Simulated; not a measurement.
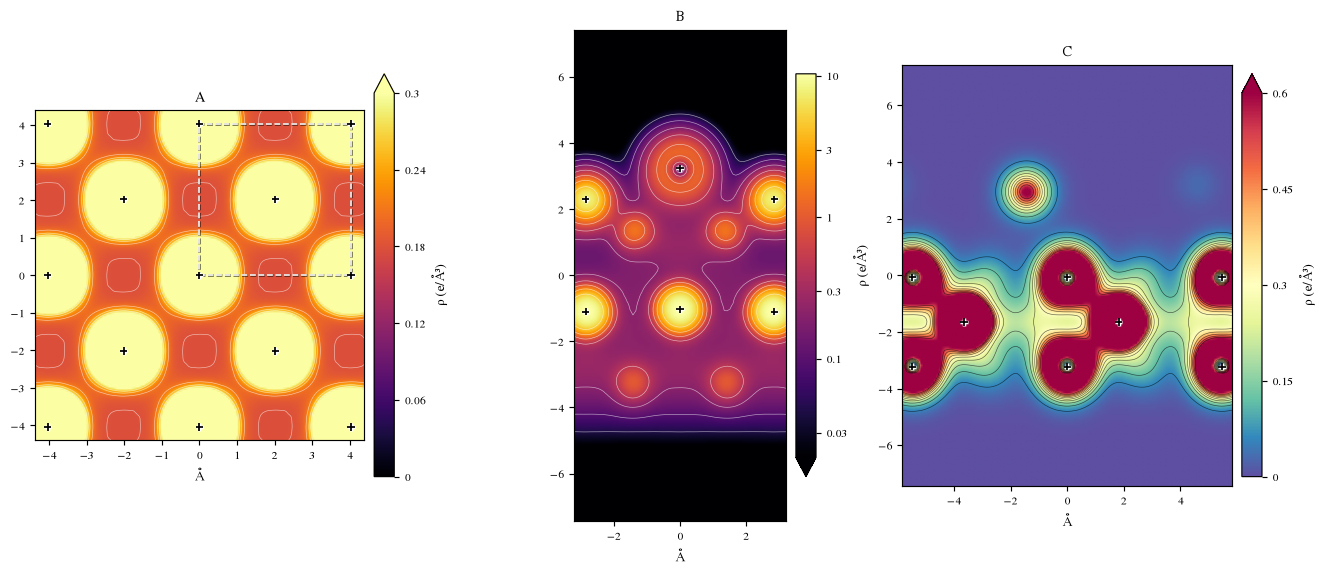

The valence charge density (pseudo) of 3 systems, each on a plane through atoms (crosses mark nuclei in the plane).

Method: DFT PBE+D3(BJ), scalar-relativistic, plane waves, PAW.

System 1: W₄CS₈O (slab), the (110) plane of the calculation cell, a cut from vacuum to vacuum. 

```cif
data_structure
_symmetry_space_group_name_H-M 'P 1'
_symmetry_Int_Tables_number 1
_cell_length_a 6.3144
_cell_length_b 6.3144
_cell_length_c 21.1453
_cell_angle_alpha 90.000
_cell_angle_beta 90.000
_cell_angle_gamma 120.000
_cell_volume 730.14
loop_
_atom_site_label
_atom_site_type_symbol
_atom_site_fract_x
_atom_site_fract_y
_atom_site_fract_z
_atom_site_occupancy
S1 S 0.66667 0.33333 0.37834 1
S2 S 0.66667 0.83333 0.37834 1
S3 S 0.16667 0.33333 0.37834 1
S4 S 0.16667 0.83333 0.37834 1
W1 W 0.33343 0.16680 0.45293 1
W2 W 0.33331 0.66663 0.45296 1
W3 W 0.83336 0.16679 0.45294 1
W4 W 0.83320 0.66642 0.45283 1
S5 S 0.66670 0.33342 0.52757 1
S6 S 0.66712 0.83338 0.52739 1
S7 S 0.16659 0.33318 0.52756 1
S8 S 0.16623 0.83340 0.52738 1
C1 C 0.41424 0.83252 0.67139 1
O1 O 0.31121 0.63007 0.68340 1
```

System 2: Ti, the (100) plane of the conventional cell. Space group Fm-3m; computed without spin polarisation.

```
Ti
1.0
     4.03778    0.00000    0.00000
     0.00000    4.03778    0.00000
     0.00000    0.00000    4.03778
Ti
4
Direct
  0.00000 0.00000 0.00000
  0.50000 0.50000 0.00000
  0.50000 0.00000 0.50000
  0.00000 0.50000 0.50000
```

System 3: Ti₁₂CSO (slab), the (100) plane of the calculation cell, a cut from vacuum to vacuum. Computed without spin polarisation.

```cif
data_structure
_symmetry_space_group_name_H-M 'P 1'
_symmetry_Int_Tables_number 1
_cell_length_a 5.7103
_cell_length_b 5.7103
_cell_length_c 25.5113
_cell_angle_alpha 90.000
_cell_angle_beta 90.000
_cell_angle_gamma 120.000
_cell_volume 720.41
loop_
_atom_site_label
_atom_site_type_symbol
_atom_site_fract_x
_atom_site_fract_y
_atom_site_fract_z
_atom_site_occupancy
Ti1 Ti 0.33333 0.16667 0.31359 1
Ti2 Ti 0.33333 0.66667 0.31359 1
Ti3 Ti 0.83333 0.16667 0.31359 1
Ti4 Ti 0.83333 0.66667 0.31359 1
Ti5 Ti 0.66844 0.33422 0.39969 1
Ti6 Ti 0.66568 0.83284 0.39675 1
Ti7 Ti 0.16640 0.33285 0.40263 1
Ti8 Ti 0.16640 0.83355 0.40263 1
Ti9 Ti 0.00176 0.50088 0.49078 1
Ti10 Ti 0.02634 0.01317 0.50376 1
Ti11 Ti 0.51571 0.50308 0.49311 1
Ti12 Ti 0.51571 0.01263 0.49311 1
O1 O 0.66779 0.83389 0.53032 1
C1 C 0.35628 0.17814 0.54505 1
S1 S 0.69098 0.34549 0.56671 1
```

Which map belongs to which system?

Answer. Panel A is system 2, Ti: the plane holds Ti. Ti–Ti (2.86 Å): the density is about 0.2 e/Å³ at the midpoint. Panel B is system 3, Ti₁₂CSO: the plane holds Ti, O and S. Panel C is system 1, W₄CS₈O: the plane holds S and W. W–S (2.41 Å): ρ at the midpoint is about 0.63 e/Å³.

Wall times: PBE+D3(BJ) cell relaxation, 2.9 s on 4 threads of Intel Xeon at 2.7 GHz; PBE+D3(BJ) single point (15 atoms), 22 s on 4 threads of Arm Neoverse N1; PBE+D3(BJ) relaxation (14 atoms), 2 min on 4 threads of Arm Neoverse V2. Launch command: `dft run input.yaml --threads 4 --pin off --max-ram 10240MiB --backend cpu --events-out ev --progress --plain --runs-dir out`. This isn't a like-for-like benchmark. The hosts were shared, and the program was a development build.
